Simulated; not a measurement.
# CaCd₂P₂: a line through an energy map

One line of a two-coordinate grid on CaCd₂P₂ (P-3m1, No. 164; 5 atoms in the cell): shift of P4 along [0 0 1] is varied, at volume per atom at fixed shape = 21.43 Å³.

Method: DFT LDA, scalar-relativistic, plane waves, PAW.

### 1 Starting point

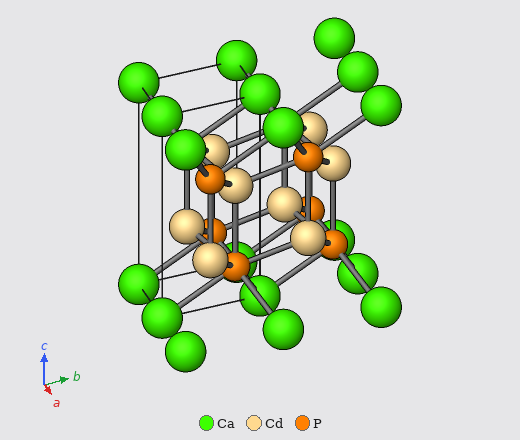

Start, viewed slightly off an axis; calcium green, cadmium orange, phosphorus orange. 2×2×1 cells are drawn. Atoms on the faces are drawn again on the opposite ones.

Coordinates:

```cif
data_structure
_symmetry_space_group_name_H-M 'P 1'
_symmetry_Int_Tables_number 1
_cell_length_a 4.1990
_cell_length_b 4.1990
_cell_length_c 6.8347
_cell_angle_alpha 90.000
_cell_angle_beta 90.000
_cell_angle_gamma 120.000
_cell_volume 104.36
loop_
_atom_site_label
_atom_site_type_symbol
_atom_site_fract_x
_atom_site_fract_y
_atom_site_fract_z
_atom_site_occupancy
Ca1 Ca 0.00000 0.00000 0.00000 1
Cd1 Cd 0.33333 0.66667 0.63847 1
Cd2 Cd 0.66667 0.33333 0.36153 1
P1 P 0.33333 0.66667 0.23760 1
P2 P 0.66667 0.33333 0.76240 1
```

This cell was relaxed beforehand with the same method: volume 20.87 Å³/atom, gap on the mesh 0.91 eV.

### 2 What is varied

Atoms count from 1 in the order of the input.

The energy is mapped over a free internal coordinate and the cell.

First coordinate, shift of P4 along [0 0 1], its symmetry partners moved as symmetry demands (measured in the relaxed cell): 7 values from −0.400 Å. Second coordinate, volume per atom at fixed shape: 7 values from 19.20 to 22.54 Å³.

Nothing else is relaxed (all other coordinates fixed). Energies count from the relaxed crystal. Points are written as (first, second).

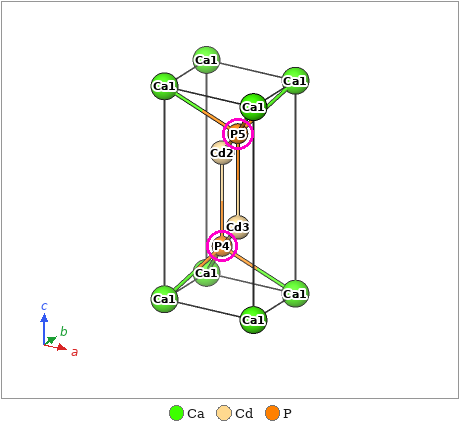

The geometry at (−0.267 Å, 21.43 Å³). Rings mark the moved atoms.

### 3 Grid point (−0.267 Å, 21.43 Å³)

File input.yaml:

```yaml
crystal:
  lattice:
    - [4.2360106282, 0.0, 0.0]
    - [-2.1180053141, 3.6684928147, 0.0]
    - [0.0, 0.0, 6.8949198484]
  atoms:
    - { symbol: Ca, position: [0.0, 0.0, 0.0] }
    - { symbol: Cd, position: [0.3333333333, 0.6666666667, 0.6384687327] }
    - { symbol: Cd, position: [0.6666666667, 0.3333333333, 0.3615312673] }
    - { symbol: P, position: [0.3333333333, 0.6666666667, 0.1985787731] }
    - { symbol: P, position: [0.6666666667, 0.3333333333, 0.8014212269] }
basis:
  ecutwfc: 420
kpoints:
  mp_grid: { grid: [9, 9, 4] }
hamiltonian:
  xc: lda
scf:
  occupations: { method: gaussian, width: 0.05 }
output:
  forces: true
  stress: true
  eigenvalues: true
  write_density: true
  write_potential: true
  elf: true
  volumetric_format: npy
```

On the command line:

```console
dft run input.yaml --threads 1 --pin off --max-ram 2048MiB --backend cpu --events-out ev --progress --plain --runs-dir out
```

What it wrote (excerpt; [...] marks lines left out):

```text
Warning: RAYON_NUM_THREADS=1 ignored (pool sized by the plan → 1); use --threads N
[...]
Pseudopotentials: kind: paw
Pseudopotential: Ca, paw, valence charge 10, recommended cutoff 420 eV (normal), Ca.paw
Pseudopotential: Cd, paw, valence charge 20, recommended cutoff 420 eV (normal), Cd.paw
Pseudopotential: P, paw, valence charge 5, recommended cutoff 420 eV (normal), P.paw
Functional definition: SPW92
[...]
Crystal: 5 atoms, lattice volume = 107.146 Å³
Basis set: ecut = 420 eV, 2093 PW (Γ)
Bands: 36, of which v1, the nominal top of the filled ones, is band 30 counted from 1 (29 counted from 0)
Symmetry: 12 space group operations
Space group: P-3m1 (ITA 164), of the structure as read, at distance tolerance 4.7e-5 Å
k-points: 43 of 324
[...]
SCF iter   1: F=—  HF=-19462.885363 eV  |F-HF|=—  |Δ(HF+E_count)|=         —  Δρ=8.42e-3  dr2=1.26e-1  ethr=1.77e-3  ⟨swp⟩=9.3  Hψ=7421  notcnv=0
[...]
SCF iter   7: F=-19462.853815 eV  HF=-19462.853815 eV  |F-HF|=7.74e-9  |Δ(HF+E_count)|=   5.78e-8  Δρ=6.04e-6  dr2=5.71e-8  ethr=1.67e-10  ⟨swp⟩=15.3  Hψ=11244  notcnv=0
[...]
SCF converged after 7 iterations
Free energy (F): -19462.853815 eV
[...]
E sigma→0 (E₀):  -19462.853815 eV
Fermi energy:    10.167852 eV
[...]
--- Forces (eV/Å), atoms counted from 1 ---
  atom   1  Ca    -0.00000000     0.00000000     0.00000000
  atom   2  Cd     0.00000000    -0.00000000     0.12798371
  atom   3  Cd     0.00000000     0.00000000    -0.12798371
  atom   4  P      0.00000000    -0.00000000     1.75812945
  atom   5  P     -0.00000000     0.00000000    -1.75812945
[...]
--- Stress (GPa, compression-positive) ---
       -2.185820      -0.000000      -0.000000
       -0.000000      -2.185820      -0.000000
       -0.000000       0.000000      -4.619586
  P = ⅓ Tr σ = -2.9971 GPa (-29.971 kbar)
--- Band table (eV; the first three rows and the last of 43) ---
[...]
```

It took 7.2 s on 1 thread of Intel Xeon Platinum 8375C at 2.90GHz (Ice Lake), shared host; peak memory 0.47 GiB.

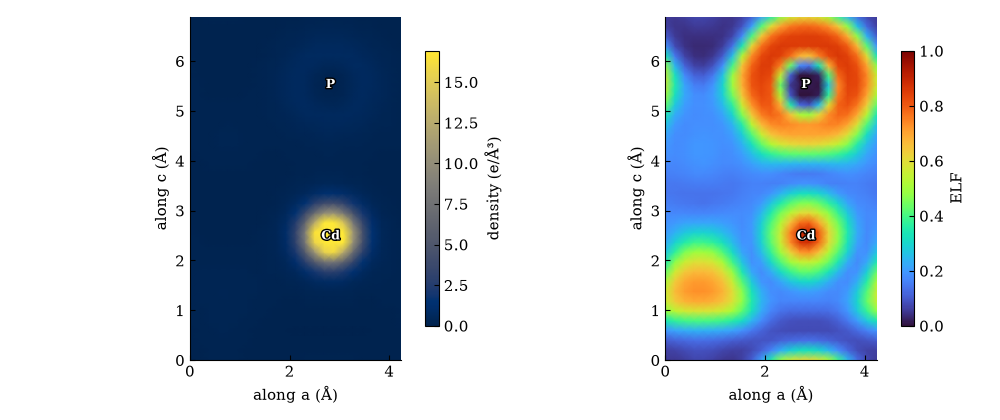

Density (left) and ELF (right) in the ac plane at y = 0.333 (fractional), which holds Cd and P. Only atoms in the plane are labelled; the density scale stops at 16.92 e/Å³. Both are smooth PAW fields of the valence electrons: close to the nuclei they are not physical.

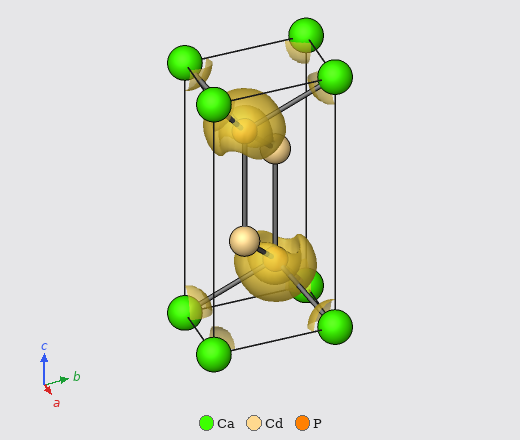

Surface of ELF = 0.80, a little under the main maxima, drawn in one cell.

Outside the cores ELF peaks at 0.86 in the shell around P, 0.9 Å from P; 0.86 beside P, off the lines to its neighbours, 0.9 Å from P.

That is 107 meV/atom from the zero.

### 4 Grid point (−0.133 Å, 21.43 Å³)

input.yaml: that of step 3 with these lines changed.

```diff
@@ -9,4 +9,4 @@
     - { symbol: Cd, position: [0.6666666667, 0.3333333333, 0.3615312673] }
-    - { symbol: P, position: [0.3333333333, 0.6666666667, 0.1985787731] }
-    - { symbol: P, position: [0.6666666667, 0.3333333333, 0.8014212269] }
+    - { symbol: P, position: [0.3333333333, 0.6666666667, 0.2180968318] }
+    - { symbol: P, position: [0.6666666667, 0.3333333333, 0.7819031682] }
 basis:
@@ -23,5 +23 @@
   eigenvalues: true
-  write_density: true
-  write_potential: true
-  elf: true
-  volumetric_format: npy
```

On the command line:

```console
dft run input.yaml --threads 1 --pin off --max-ram 2048MiB --backend cpu --events-out ev --progress --plain --runs-dir out
```

What it wrote (excerpt; [...] marks lines left out):

```text
Warning: RAYON_NUM_THREADS=1 ignored (pool sized by the plan → 1); use --threads N
[...]
[... 5 set-up lines as earlier in the session ...]
[...]
Crystal: 5 atoms, lattice volume = 107.146 Å³
Basis set: ecut = 420 eV, 2093 PW (Γ)
Bands: 36, of which v1, the nominal top of the filled ones, is band 30 counted from 1 (29 counted from 0)
[... 2 set-up lines as earlier in the session ...]
k-points: 43 of 324
[...]
SCF iter   1: F=—  HF=-19463.254376 eV  |F-HF|=—  |Δ(HF+E_count)|=         —  Δρ=8.42e-3  dr2=1.03e-1  ethr=1.77e-3  ⟨swp⟩=9.5  Hψ=7433  notcnv=0
[...]
SCF iter   7: F=-19463.225990 eV  HF=-19463.225990 eV  |F-HF|=4.00e-10  |Δ(HF+E_count)|=   1.88e-8  Δρ=5.65e-6  dr2=5.94e-8  ethr=1.67e-10  ⟨swp⟩=9.2  Hψ=6415  notcnv=0
[...]
SCF converged after 7 iterations
Free energy (F): -19463.225990 eV
[...]
E sigma→0 (E₀):  -19463.225990 eV
Fermi energy:    10.307167 eV
[...]
--- Forces (eV/Å), atoms counted from 1 ---
  atom   1  Ca     0.00000000     0.00000000     0.00000000
  atom   2  Cd    -0.00000000    -0.00000000     0.00762708
  atom   3  Cd     0.00000000     0.00000000    -0.00762708
  atom   4  P      0.00000000    -0.00000000     0.98712247
  atom   5  P     -0.00000000     0.00000000    -0.98712247
[...]
--- Stress (GPa, compression-positive) ---
       -2.455900       0.000000      -0.000000
        0.000000      -2.455900       0.000000
       -0.000000       0.000000      -3.504357
  P = ⅓ Tr σ = -2.8054 GPa (-28.054 kbar)
--- Band table (eV; the first three rows and the last of 43) ---
[...]
```

Run time: 6 s. Hardware: 1 thread of Intel Xeon Platinum 8375C at 2.90GHz (Ice Lake), shared host; peak memory 0.48 GiB.

Energy on the map's scale: 33 meV/atom.

### 5 The run at (0.133 Å, 21.43 Å³)

input.yaml: that of step 4 with these lines changed.

```diff
@@ -9,4 +9,4 @@
     - { symbol: Cd, position: [0.6666666667, 0.3333333333, 0.3615312673] }
-    - { symbol: P, position: [0.3333333333, 0.6666666667, 0.2180968318] }
-    - { symbol: P, position: [0.6666666667, 0.3333333333, 0.7819031682] }
+    - { symbol: P, position: [0.3333333333, 0.6666666667, 0.2571036868] }
+    - { symbol: P, position: [0.6666666667, 0.3333333333, 0.7428963132] }
 basis:
@@ -23 +23,5 @@
   eigenvalues: true
+  write_density: true
+  write_potential: true
+  elf: true
+  volumetric_format: npy
```

On the command line:

```console
dft run input.yaml --threads 1 --pin off --max-ram 2048MiB --backend cpu --events-out ev --progress --plain --runs-dir out
```

What it wrote (excerpt; [...] marks lines left out):

```text
Warning: RAYON_NUM_THREADS=1 ignored (pool sized by the plan → 1); use --threads N
[...]
[... 5 set-up lines as earlier in the session ...]
[...]
Crystal: 5 atoms, lattice volume = 107.146 Å³
Basis set: ecut = 420 eV, 2093 PW (Γ)
Bands: 36, of which v1, the nominal top of the filled ones, is band 30 counted from 1 (29 counted from 0)
[... 2 set-up lines as earlier in the session ...]
k-points: 43 of 324
[...]
SCF iter   1: F=—  HF=-19463.282116 eV  |F-HF|=—  |Δ(HF+E_count)|=         —  Δρ=7.89e-3  dr2=5.88e-2  ethr=1.77e-3  ⟨swp⟩=9.3  Hψ=7444  notcnv=0
[...]
SCF iter   7: F=-19463.262886 eV  HF=-19463.262886 eV  |F-HF|=1.26e-9  |Δ(HF+E_count)|=   1.61e-8  Δρ=4.12e-6  dr2=2.90e-8  ethr=1.67e-10  ⟨swp⟩=14.7  Hψ=10677  notcnv=0
[...]
SCF converged after 7 iterations
Free energy (F): -19463.262886 eV
[...]
E sigma→0 (E₀):  -19463.262886 eV
Fermi energy:    10.521947 eV
[...]
--- Forces (eV/Å), atoms counted from 1 ---
  atom   1  Ca     0.00000000     0.00000000     0.00000000
  atom   2  Cd    -0.00000000    -0.00000000     0.20422390
  atom   3  Cd    -0.00000000     0.00000000    -0.20422390
  atom   4  P     -0.00000000    -0.00000000    -0.94558727
  atom   5  P      0.00000000     0.00000000     0.94558727
[...]
--- Stress (GPa, compression-positive) ---
       -0.682819      -0.000000      -0.000000
        0.000000      -0.682819       0.000000
       -0.000000       0.000000       1.046191
  P = ⅓ Tr σ = -0.1065 GPa (-1.065 kbar)
--- Band table (eV; the first three rows and the last of 43) ---
[...]
```

Wall time 7.2 s (1 thread of Intel Xeon Platinum 8375C at 2.90GHz (Ice Lake), shared host); peak memory 0.46 GiB.

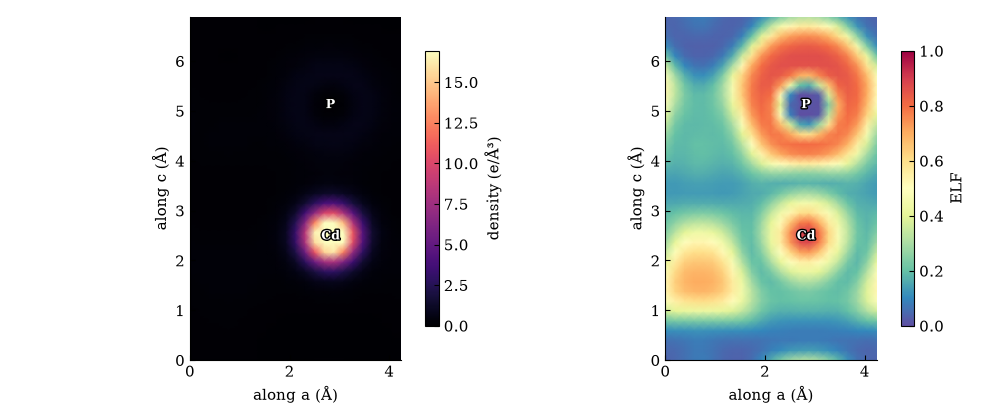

Density (left) and ELF (right) in the ac plane at y = 0.333 (fractional), which holds Cd and P. Only atoms in the plane are labelled; the density scale stops at 16.93 e/Å³. Both are smooth PAW fields of the valence electrons: close to the nuclei they are not physical.

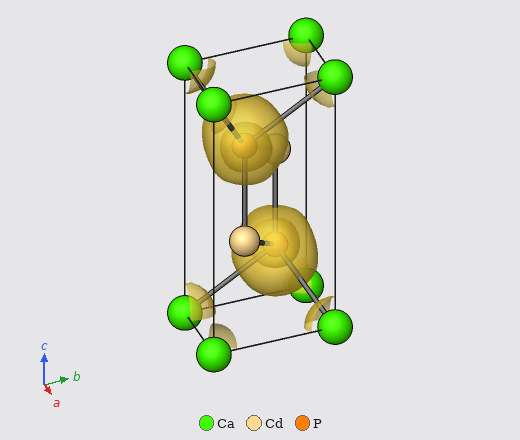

Surface of ELF = 0.74, a little under the main maxima, drawn in one cell.

The highest ELF values outside the cores: 0.87 beside P, off the lines to its neighbours, 1.0 Å from P; 0.80 in the shell around P, 0.8 Å from P.

Energy on the map's scale: 26 meV/atom.

### 6 Point (0.267 Å, 21.43 Å³)

input.yaml: that of step 5 with these lines changed.

```diff
@@ -9,4 +9,4 @@
     - { symbol: Cd, position: [0.6666666667, 0.3333333333, 0.3615312673] }
-    - { symbol: P, position: [0.3333333333, 0.6666666667, 0.2571036868] }
-    - { symbol: P, position: [0.6666666667, 0.3333333333, 0.7428963132] }
+    - { symbol: P, position: [0.3333333333, 0.6666666667, 0.2766217455] }
+    - { symbol: P, position: [0.6666666667, 0.3333333333, 0.7233782545] }
 basis:
@@ -23,5 +23 @@
   eigenvalues: true
-  write_density: true
-  write_potential: true
-  elf: true
-  volumetric_format: npy
```

On the command line:

```console
dft run input.yaml --threads 1 --pin off --max-ram 2048MiB --backend cpu --events-out ev --progress --plain --runs-dir out
```

What it wrote (excerpt; [...] marks lines left out):

```text
Warning: RAYON_NUM_THREADS=1 ignored (pool sized by the plan → 1); use --threads N
[...]
[... 5 set-up lines as earlier in the session ...]
[...]
Crystal: 5 atoms, lattice volume = 107.146 Å³
Basis set: ecut = 420 eV, 2093 PW (Γ)
Bands: 36, of which v1, the nominal top of the filled ones, is band 30 counted from 1 (29 counted from 0)
[... 2 set-up lines as earlier in the session ...]
k-points: 43 of 324
[...]
SCF iter   1: F=—  HF=-19462.862021 eV  |F-HF|=—  |Δ(HF+E_count)|=         —  Δρ=7.59e-3  dr2=4.74e-2  ethr=1.77e-3  ⟨swp⟩=9.3  Hψ=7514  notcnv=0  defer=1
[...]
SCF iter   7: F=-19462.846590 eV  HF=-19462.846590 eV  |F-HF|=1.12e-8  |Δ(HF+E_count)|=   1.84e-8  Δρ=2.86e-6  dr2=2.35e-8  ethr=1.67e-10  ⟨swp⟩=8.3  Hψ=6305  notcnv=0
[...]
SCF converged after 7 iterations
Free energy (F): -19462.846590 eV
[...]
E sigma→0 (E₀):  -19462.846590 eV
Fermi energy:    10.572313 eV
[...]
--- Forces (eV/Å), atoms counted from 1 ---
  atom   1  Ca    -0.00000000    -0.00000000     0.00000000
  atom   2  Cd     0.00000000    -0.00000000     0.77595076
  atom   3  Cd    -0.00000000     0.00000000    -0.77595076
  atom   4  P     -0.00000000    -0.00000000    -2.19315025
  atom   5  P      0.00000000     0.00000000     2.19315025
[...]
--- Stress (GPa, compression-positive) ---
        1.332234       0.000000      -0.000000
        0.000000       1.332234       0.000000
       -0.000000       0.000000       5.347803
  P = ⅓ Tr σ = 2.6708 GPa (26.708 kbar)
--- Band table (eV; the first three rows and the last of 43) ---
[...]
```

Run time: 5.6 s. Hardware: 1 thread of Intel Xeon Platinum 8375C at 2.90GHz (Ice Lake), shared host; peak memory 0.47 GiB.

On the map this point reads 109 meV/atom.

### 7 The run at (0.400 Å, 21.43 Å³)

input.yaml: that of step 6 with these lines changed.

```diff
@@ -9,4 +9,4 @@
     - { symbol: Cd, position: [0.6666666667, 0.3333333333, 0.3615312673] }
-    - { symbol: P, position: [0.3333333333, 0.6666666667, 0.2766217455] }
-    - { symbol: P, position: [0.6666666667, 0.3333333333, 0.7233782545] }
+    - { symbol: P, position: [0.3333333333, 0.6666666667, 0.296125173] }
+    - { symbol: P, position: [0.6666666667, 0.3333333333, 0.703874827] }
 basis:
```

On the command line:

```console
dft run input.yaml --threads 1 --pin off --max-ram 2048MiB --backend cpu --events-out ev --progress --plain --runs-dir out
```

What it wrote (excerpt; [...] marks lines left out):

```text
Warning: RAYON_NUM_THREADS=1 ignored (pool sized by the plan → 1); use --threads N
[...]
[... 5 set-up lines as earlier in the session ...]
[...]
Crystal: 5 atoms, lattice volume = 107.146 Å³
Basis set: ecut = 420 eV, 2093 PW (Γ)
Bands: 36, of which v1, the nominal top of the filled ones, is band 30 counted from 1 (29 counted from 0)
[... 2 set-up lines as earlier in the session ...]
k-points: 43 of 324
[...]
SCF iter   1: F=—  HF=-19462.064597 eV  |F-HF|=—  |Δ(HF+E_count)|=         —  Δρ=7.40e-3  dr2=4.01e-2  ethr=1.77e-3  ⟨swp⟩=9.9  Hψ=7885  notcnv=0  defer=1
[...]
SCF iter   7: F=-19462.051947 eV  HF=-19462.051947 eV  |F-HF|=3.39e-9  |Δ(HF+E_count)|=   5.89e-9  Δρ=2.16e-6  dr2=1.01e-8  ethr=1.67e-10  ⟨swp⟩=8.5  Hψ=6051  notcnv=0
[...]
SCF converged after 7 iterations
Free energy (F): -19462.051947 eV
[...]
E sigma→0 (E₀):  -19462.051947 eV
Fermi energy:    10.622158 eV
[...]
--- Forces (eV/Å), atoms counted from 1 ---
  atom   1  Ca    -0.00000000    -0.00000000     0.00000000
  atom   2  Cd     0.00000000    -0.00000000     1.90744137
  atom   3  Cd    -0.00000000     0.00000000    -1.90744137
  atom   4  P     -0.00000000    -0.00000000    -3.78959629
  atom   5  P      0.00000000     0.00000000     3.78959629
[...]
--- Stress (GPa, compression-positive) ---
        3.916260       0.000000       0.000000
        0.000000       3.916260       0.000000
        0.000000       0.000000      12.131697
  P = ⅓ Tr σ = 6.6547 GPa (66.547 kbar)
--- Band table (eV; the first three rows and the last of 43) ---
[...]
```

Run time: 5.3 s. Hardware: 1 thread of Intel Xeon Platinum 8375C at 2.90GHz (Ice Lake), shared host; peak memory 0.47 GiB.

On the map this point reads 268 meV/atom.

### 8 What came out

```
shift of P4 along [0 0 1], its symmetry partners moved as symmetry demands (measured in the relaxed cell) (Å)  step  energy (meV/atom)  slope (meV/atom per Å)  pressure (GPa)  band gap on the k-mesh (eV)  largest force on an atom (eV/Å)
                                                                                                       −0.400     –                220                    −969            −2.5                         0.09                             2.40
                                                                                                       −0.267     3                107                    −709            −3.0                         0.43                             1.76
                                                                                                       −0.133     4                 33                    −398            −2.8                         0.69                             0.99
                                                                                                        0.000     –                3.3                     −37            −1.9                         0.82                             0.09
                                                                                                        0.133     5                 26                     382            −0.1                         0.69                             0.95
                                                                                                        0.267     6                109                     885             2.7                         0.61                             2.19
                                                                                                        0.400     7                268                    1529             6.7                         0.37                             3.79
```

Energies count from the relaxed crystal. Rows without a step come from runs not printed here or follow by symmetry. Slopes come from the forces and the stress, not from differences of energies.

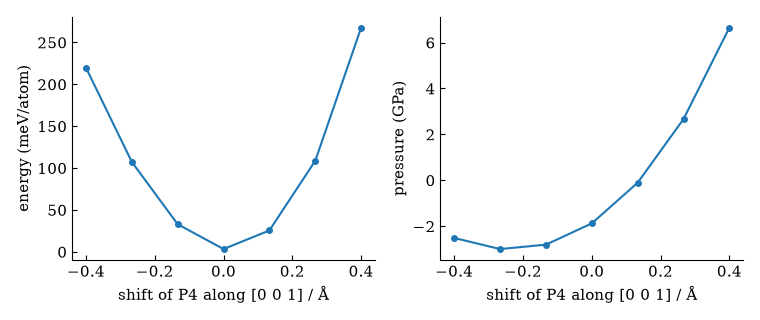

Energy and pressure along the line.

What this shows: Along the line the energy is lowest at 0.000 Å, 3.3 meV/atom from the zero. Energies and slopes round the minimum, fitted together, put the minimum at 0.0127 Å, with a curvature of about 3000 meV/atom per Å². The highest point, at 0.400 Å, lies 264 meV/atom above the lowest. This is one cut through a surface in two coordinates; the map's lowest point lies off it. With the other coordinates free, the energies away from the reference would be the same or lower.
